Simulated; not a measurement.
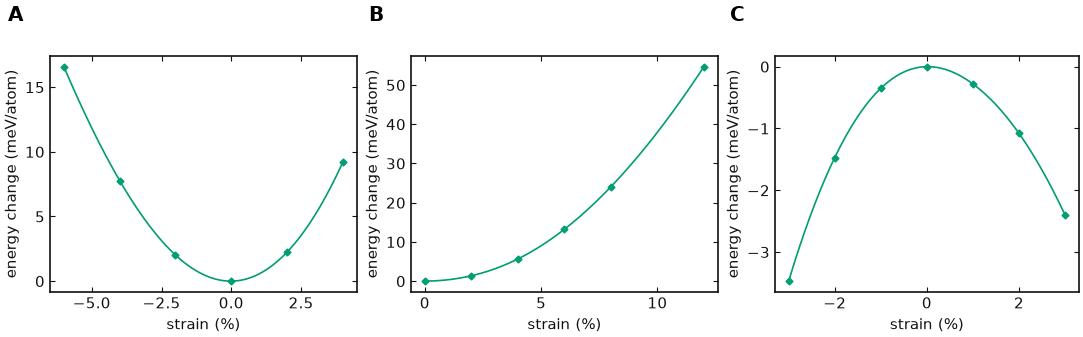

Each panel shows the energy change against strain for one of these solids: AlCu₃, Pm-3m (No. 221), 12.1 Å³/atom, strain kind shear ca; Ti, Im-3m (No. 229), 17.2 Å³/atom, strain kind uniaxial c; ZnO, P6_3mc (No. 186), 11.8 Å³/atom, strain kind uniaxial c.

Calculation: energy, stress and cell of a relaxed crystal along a series of strains, atoms and what the cell freedom names relaxed within the symmetry; stress is positive in compression; plane waves with PAW datasets, Γ-centred k mesh; energies extrapolated to zero smearing. Level: r2SCAN, no spin polarisation.

### Match the panels to the solids.

A is ZnO (energy change from 0.00 meV/atom to 16.59 meV/atom); B is AlCu₃ (energy change from 0.00 meV/atom to 54.69 meV/atom); C is Ti (energy change from −3.47 meV/atom to 0.00 meV/atom).

For Ti, limits of the calculation: given cell is unstable to this strain.

Timing: 19 timed runs behind this (inputs of 2 to 4 atoms) took 8.2 s to 7.4 min of wall time each (median 5 min), on one thread of various AMD EPYC, Arm Neoverse and Intel Xeon processors. The hosts were shared with other jobs. The program was a development build.
